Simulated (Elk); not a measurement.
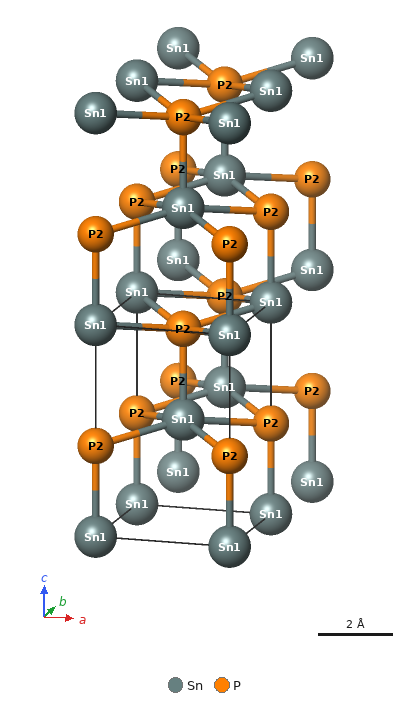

Fig. 1: The structure as given in the input (ball-and-stick view of the cell 2 times as large as that of the calculation, set on its symmetry axes, repeated 1 × 2 × 2, seen slightly off an axis; atoms are numbered from 1 in the order of the input). Near neighbours in the crystal (not all of them lie inside the picture): Sn has 5 P at 2.55 to 2.74 Å; P has 5 Sn at 2.55 to 2.74 Å.

**SnP: single-point calculation**

The run: single-point calculation of SnP (I4mm, 2 atoms in the cell). Method and program: DFT, PBEsol, all-electron APW+lo, Dirac cores, scalar-relativistic bands; ground state, no spin polarisation (Elk 11.2.3 (patched build)).

The structure derives from an entry of the Crystallography Open Database. It belongs to a series of runs on one base structure; here: nxlo = 0.

## Standard output
```
┌─────────────────────────────────┐
│ Elk code version 11.2.3 started │
└─────────────────────────────────┘

Info(readinput): the functional depends on the density's gradient
 twice the muffin-tin radial points are taken where nrmtscf is not given

┌──────────────────┐
│ Current task : 0 │
└──────────────────┘

Warning(gndstate): core states of species 1 leak from the muffin-tin :   0.2196482947E-03

Warning(gndstate): core states of species 2 leak from the muffin-tin :   0.8437200097E-03

┌──────────────────┐
│ Elk code stopped │
└──────────────────┘
```

## INFO.OUT (set-up, first and last loops)
```
┌─────────────────────────┐
│ Elk code version 11.2.3 │
└─────────────────────────┘

All units are atomic (Hartree, Bohr, etc.)

┌─────────────────────────────────────────────────┐
│ Ground-state run starting from atomic densities │
└─────────────────────────────────────────────────┘

Lattice vectors :
  -3.619770392       3.619770392       5.634218441
   3.619770392      -3.619770392       5.634218441
   3.619770392       3.619770392      -5.634218441

Reciprocal lattice vectors :
  0.2591700484E-16  0.8678983233      0.5575915607
  0.8678983233      0.2591700484E-16  0.5575915607
  0.8678983233      0.8678983233      0.1690145428E-16

Unit cell volume      :    295.2947452
Brillouin zone volume :   0.8400088977

Muffin-tin inner radius fraction :   0.1000000000E-01

Nuclei treated as point charges

Species : 1 (Sn)
 parameters loaded from : Sn.in
 name : tin
 nuclear charge    :   -50.00000000
 electronic charge :    50.00000000
 atomic mass :    216395.0922
 muffin-tin radius :    2.400000000
 number of radial points in muffin-tin :    897
 inner part over the whole radius :   0.9334034672E-02
 number on inner part of muffin-tin    :    641
 approximate nuclear radius :   0.8828114845E-04
 number of mesh points to nuclear radius :    338
 atomic positions (lattice), magnetic fields (Cartesian) :
  1 :   0.00000000  0.00000000  0.00000000    0.00000000  0.00000000  0.00000000

Species : 2 (P)
 parameters loaded from : P.in
 name : phosphorus
 nuclear charge    :   -15.00000000
 electronic charge :    15.00000000
 atomic mass :    56461.71230
 muffin-tin radius :    2.030000000
 number of radial points in muffin-tin :    597
 inner part over the whole radius :   0.9019596104E-02
 number on inner part of muffin-tin    :    417
 approximate nuclear radius :   0.6081821256E-04
 number of mesh points to nuclear radius :    199
 atomic positions (lattice), magnetic fields (Cartesian) :
  1 :   0.42800000  0.42800000  0.00000000    0.00000000  0.00000000  0.00000000

Total number of atoms per unit cell :    2
Total muffin-tin volume :    92.94685447
 ratio of muffin-tin to unit cell volume :   0.3147595952

Spin treatment :
 spin-unpolarised

Number of Bravais lattice symmetries :   16
Number of crystal symmetries         :    8
Crystal has no inversion symmetry
Complex Hermitian eigensolver will be used

k-point grid :      8     8     8
k-point offset :    0.000000000       0.000000000       0.000000000
k-point set is reduced with full crystal symmetry group
Total number of k-points :      100

Muffin-tin radius times maximum |G+k| :    7.500000000
 using average radius
Maximum |G+k| for APW functions       :    3.386004515
Maximum (1/2)|G+k|²                   :    5.732513287
Maximum |G| for potential and density :    14.00000000
Constant for pseudocharge density :    8
 order of it for each species :   15  15
 order of it for pair densities of each species (exact exchange by exxq0 0: 16) :   13   9
Radial integration step length :    4

G-vector grid sizes :     35    35    35
Number of G-vectors :    13637

Maximum angular momentum used for
 APW functions            :    9
 outer part of muffin-tin :    7
 inner part of muffin-tin :    2

Total nuclear charge    :   -65.00000000
Total core charge       :    40.00000000
Total valence charge    :    25.00000000
Total excess charge     :    0.000000000
Total electronic charge :    65.00000000

Effective Wigner radius, rₛ :    1.027427654

Number of empty states         :     10
Total number of valence states :     23
Total number of core states    :     40

Third-order local-orbitals added for an l without core states : T
Total number of local-orbitals :     32

Exchange-correlation functional :     22     0     0
 PBEsol, Phys. Rev. Lett. 100, 136406 (2008)
 gradient requirement :    1
 generalised gradient approximation (GGA)

Smearing type :    3
 Fermi-Dirac
Smearing width :   0.1000000000E-02
Effective electronic temperature (K) :    315.7750248

Mixing type :    3
 Broyden mixing, J. Phys. A: Math. Gen. 17, L317 (1984)

Kohn-Sham potential initialised from atomic data

┌──────────────────────────────┐
│ Self-consistent loop started │
└──────────────────────────────┘

┌─────────────────┐
│ Loop number : 1 │
└─────────────────┘

Energies :
 Fermi                       :     0.17227652138737
 sum of occupied eigenvalues :     -3920.5739675210
 electron kinetic            :      6842.7357186486
 core electron kinetic       :      6597.9874373254
 Coulomb                     :     -13175.915073892
 Coulomb potential           :     -10518.468936654
 nuclear-nuclear             :     -665.08764334770
 electron-nuclear            :     -14515.118508816
 Hartree                     :      2004.2910782715
 Madelung                    :     -7916.6806055646
 xc potential                :     -244.84074951518
 exchange                    :     -181.43115344816
 correlation                 :     -3.7385930854580
 electron entropic           :    -0.91889278853801E-04
 total energy                :     -6518.3491936660

Charges :
 core                        :    40.00000000
 valence                     :    25.00000000
 interstitial                :    4.545628240
 muffin-tins (core leakage)
  species : 1 (Sn)
   atom 1                    :    47.50353905     (  0.2275616787E-03)
  species : 2 (P)
   atom 1                    :    12.95083272     (  0.8547649765E-03)
 total in muffin-tins        :    60.45437176
 total calculated charge     :    64.99867927
 total charge                :    65.00000000
 error                       :   0.1320730356E-02

[... loops left out ...]

┌──────────────────┐
│ Loop number : 14 │
└──────────────────┘

Energies :
 Fermi                       :     0.27037799757190
 sum of occupied eigenvalues :     -3915.9301705187
 electron kinetic            :      6844.3045473111
 core electron kinetic       :      6598.0767854233
 Coulomb                     :     -13176.969725946
 Coulomb potential           :     -10516.943131686
 nuclear-nuclear             :     -665.08764334770
 electron-nuclear            :     -14518.712137710
 Hartree                     :      2006.8300551118
 Madelung                    :     -7918.4981601032
 xc potential                :     -243.29158614338
 exchange                    :     -181.46872964929
 correlation                 :     -3.7412697815839
 electron entropic           :    -0.76603448908680E-04
 total energy                :     -6517.8752546697

Charges :
 core                        :    40.00000000
 valence                     :    25.00000000
 interstitial                :    4.570594481
 muffin-tins (core leakage)
  species : 1 (Sn)
   atom 1                    :    47.63815634     (  0.2196482947E-03)
  species : 2 (P)
   atom 1                    :    12.79124918     (  0.8437200097E-03)
 total in muffin-tins        :    60.42940552
 total calculated charge     :    64.99871302
 total charge                :    65.00000000
 error                       :   0.1286975516E-02

┌──────────────────────────────┐
│ Self-consistent loop stopped │
└──────────────────────────────┘

Warning : core states of species 1 leak from the muffin-tin :   0.2196482947E-03

Warning : core states of species 2 leak from the muffin-tin :   0.8437200097E-03

Wrote STATE.OUT
```

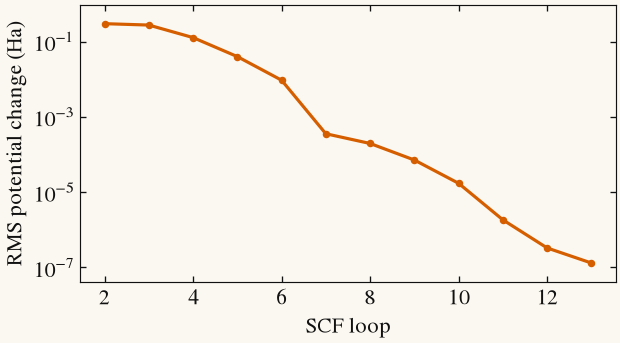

Fig. 2: Convergence of the self-consistent field: RMS potential change against the SCF loop. The residual falls at every step.

This output came from the following input.

## The input (elk.in)
```
tasks
  0

xctype
  22

rgkmax
  7.5

gmaxvr
  14.0

lmaxapw
  9

lmaxo
  7

lmaxi
  2

nrmtscf
  1.5

lradstp
  4

nempty
  5

epspot
  1e-06

epsengy
  0.0001

maxscl
  150

swidth
  0.001

nxlo
  0

sppath
  './'

avec
  -3.61977039172 3.61977039172 5.63421844057
  3.61977039172 -3.61977039172 5.63421844057
  3.61977039172 3.61977039172 -5.63421844057

atoms
  2
  'Sn.in'
  1
  0.000000000000 0.000000000000 0.000000000000   0.000 0.000 0.000
  'P.in'
  1
  0.428000000000 0.428000000000 0.000000000000   0.000 0.000 0.000

ngridk
  8 8 8
```

Launch command:
```bash
OMP_NUM_THREADS=1 elk
```

## Key numbers

- outcome: converged
- space group (tolerance 0.01 Å): I4mm (107)
- total energy: −6517.875255 hartree
- Fermi energy: 0.270378 hartree
- hardware: 1 thread of Arm Neoverse V1, 24 GiB of memory available, shared host
- wall time: 44 s
- peak memory: 0.07 GiB

## Remarks

Settings noted for this run: nxlo = 0. These settings are looser than, or depart from, a standard set-up, so the numbers are not reference values for this system. The program warns: core states of species 1 leak from the muffin-tin; core states of species 2 leak from the muffin-tin.
